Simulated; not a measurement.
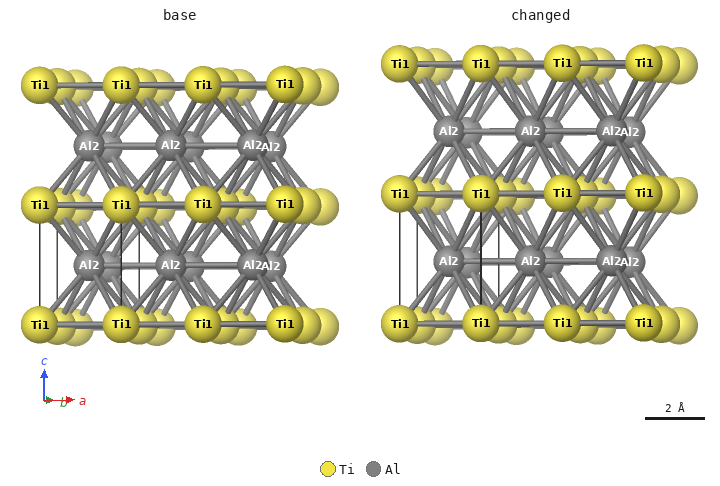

Left: a symmetric starting cell of TiAl. Right: the same structure after one change, at the same scale. A ball-and-stick model of the cell of the calculation, repeated 3 × 2 × 2 with one cell outlined, seen from a free direction.

All numbers below come from DFT PBE, scalar-relativistic, plane waves, PAW. (plane-wave cutoff 420 eV; k-point mesh 14 × 14 × 10; occupations gaussian; smearing width 0.1 eV; no spin polarisation)

Question: Which change leads from the left to the right?

Answer: The cell is strained by +8.6 % along c and −0.4 % across it (volume +7.6 %) and atoms are displaced by 0.03 Å relative to the cell: Al2 0.03 Å along −c, Ti1 0.03 Å along +c. No relaxation follows. The starting cell wasn't computed here and needn't be at equilibrium, so the pressure needn't be due to the change alone.

Question: And its effect?

Answer: The pressure is −7.5 GPa (not all of it need come from the change, since the unchanged cell can be under pressure at this level too). The principal stresses (compression positive) are −11.7 GPa along c and −5.4 GPa across it. The largest forces, 0.22 eV/Å, act on Ti1 and Al2; on Al2 it points along +c. The forces point straight back along the displacements (cosine −1.00). Among the bonded contacts that change: Al–Ti 2.854 → 2.926 to 3.023 Å, Ti–Ti 2.837 → 2.825 Å, Al–Al 2.837 → 2.825 Å. The space group (tolerance 0.01 Å) goes from P4/mmm (No. 123) to P4mm (No. 99).

Run time: the PBE single point behind this (2 atoms in its input) took 14 s on one thread (processor not recorded). Launch command: `dft run input.yaml --threads 1 --pin off --max-ram 1331MiB --backend cpu --events-out ev --progress --plain --runs-dir out`. The program was a development build.
